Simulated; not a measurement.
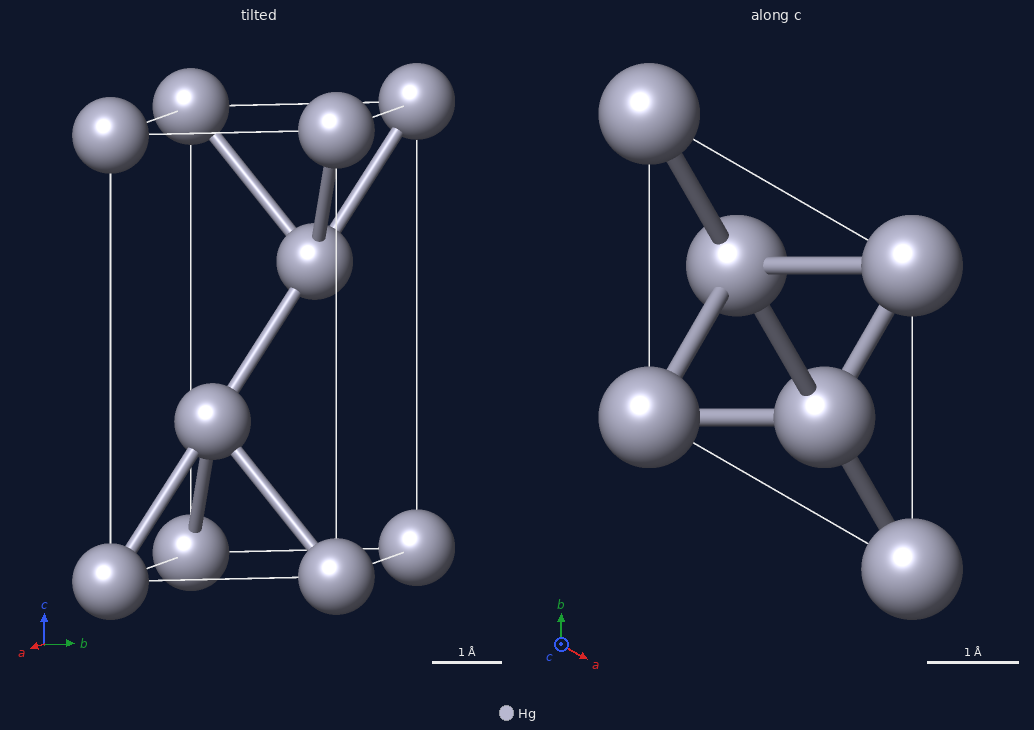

View slightly off an axis and along the c axis, drawn as a ball-and-stick model. The conventional unit cell is drawn as a box.

Q: How many atoms count towards one cell?

A: 3 (mercury), counting shared atoms by their share.

Q: What kind of lattice is this?

A: Rhombohedral (trigonal R) lattice; the crystal system is trigonal.

Q: Space group?

A: R-3m (No. 166), with Hg on 3a.

Q: Is the bonded network molecular, chain-like, layered or three-dimensional?

A: The bonds build a three-dimensional framework.

Its origin is a structure as deposited in the Crystallography Open Database. The cell was then strained or its atoms displaced on purpose. A calculation with the program used it as input.

At this level of theory the cell isn't at rest (compressed, at 5 GPa), so its distances can differ from those at equilibrium, the more so the softer the solid.

Time and hardware: the PBEsol single point behind this took 3.5 s of wall time on one thread (processor not recorded). The program was a development build.
